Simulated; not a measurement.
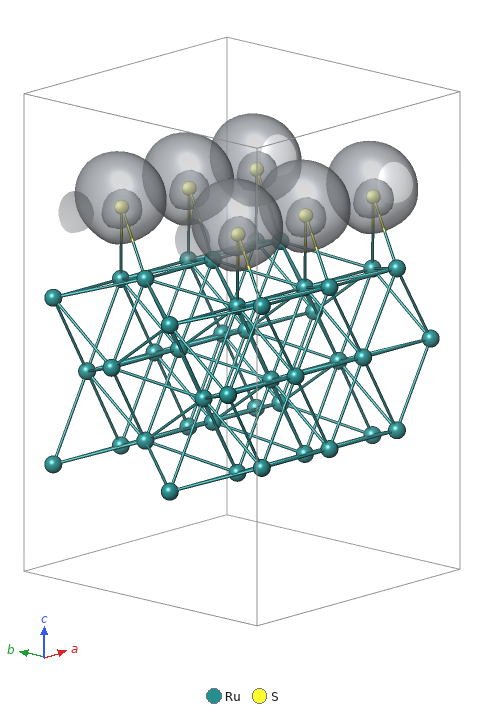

Ru6S (slab). Isosurface of the ELF at 0.65 (grey), seen at an oblique angle. Only the valence region is drawn (cores and ρ < 0.01 e/Å³ removed). Sticks mark near contacts.

Relaxed with some atoms or directions held in place (force components of up to 1.4 eV/Å remain); computed without spin polarisation; PAW files of the earlier set (soft_1).

All numbers below come from DFT PBE, scalar-relativistic, plane waves, PAW.

Core electrons are frozen (PAW), and the valence fields are smoothed inside the atomic spheres.

### Identify the bonds, lone pairs and shells in this picture.

At this value the surface marks out one region wrapped around S (its valence shell), counted in one cell of 7 atoms. Counts are for one cell; the picture repeats the cell along the surface.

Values along some short contacts:
Ru–S (2.18 Å): the ELF peaks at about 0.85 in the valence shell of S, 0.8 Å from its nucleus, and is about 0.45 at the midpoint. Ru–Ru (2.62 Å): the ELF is about 0.35 at the midpoint.

### Metal or insulator at this level of theory?

It is metallic or semimetallic at this level of theory: no gap opens.

A run of the PBE relaxation behind this (7 atoms in its input) took 7.4 s of wall time on 4 threads of AMD EPYC 9R45 (Zen 5), with a peak memory of 0.87 GiB. Launch command: `dft run input.yaml --threads 4 --pin off --max-ram 12288MiB --backend cpu --events-out ev --progress --plain --runs-dir out`. The host was shared, so the time is rough. The program was a development build.
